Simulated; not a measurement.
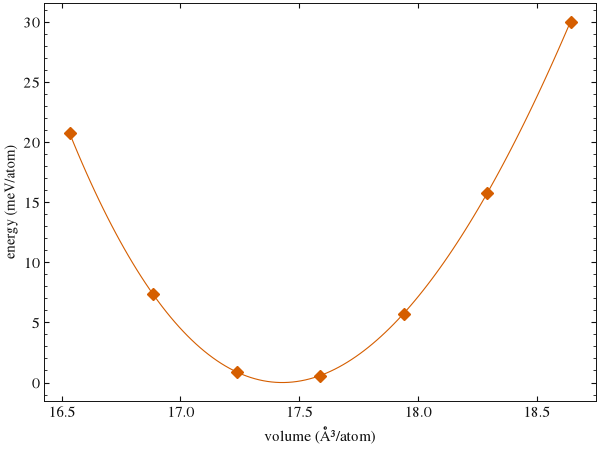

The figure shows the energy against volume for TiAu, space group P-6m2 (No. 187).

Starting cell:
```
CELL_PARAMETERS angstrom
2.98648 0.00000 0.00000
-1.49324 2.58636 0.00000
0.00000 0.00000 4.55402
ATOMIC_POSITIONS crystal
Au 0.33333 0.66667 0.50000
Ti 0.00000 0.00000 0.00000
```

How it was computed, with an electronic-structure code: all-electron LAPW DFT, no spin polarisation; energies at scaled volumes of the given cell, shape and fractions fixed, counted from the fit's minimum, third-order Birch-Murnaghan fit. Level: PBE.

k mesh 10×10×6; occupations Fermi–Dirac; smearing width 0.05 eV; potentials all electron LAPW, scalar relativistic; program settings basis error eV/atom 0.0005.

This calculation gives: equilibrium volume 17.43 Å³/atom and bulk modulus 130 GPa.

Now Au is replaced by Al on all its sites, which gives TiAl in the same structure. The second calculation uses k mesh 11×11×6. What happens?

The equilibrium volume falls from 17.43 to 16.69 Å³/atom (−4.2 %) and the bulk modulus falls from 130 to 106 GPa (−18 %).

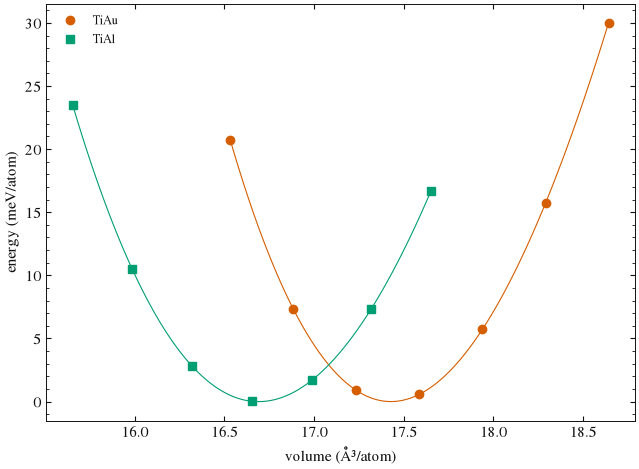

The two results together.

For TiAu, limits of the calculation: spin-orbit coupling left out, heavy elements; the atomic fractions, and in a volume scan the shape, are frozen while scaling, which makes layered, chain and framework solids too stiff.

For TiAl, limits of the calculation: the atomic fractions, and in a volume scan the shape, are frozen while scaling, which makes layered, chain and framework solids too stiff.

V0 and the bulk modulus come from third-order Birch–Murnaghan fits.

Run times: of two timed runs behind this (PBE equation of state; inputs of 2 atoms), the shorter took 91 s of wall time and the longer 4.4 min, on one thread of AMD EPYC 7R13 (Zen 3) or Arm Neoverse V2. The hosts were shared, and the program was a development build.
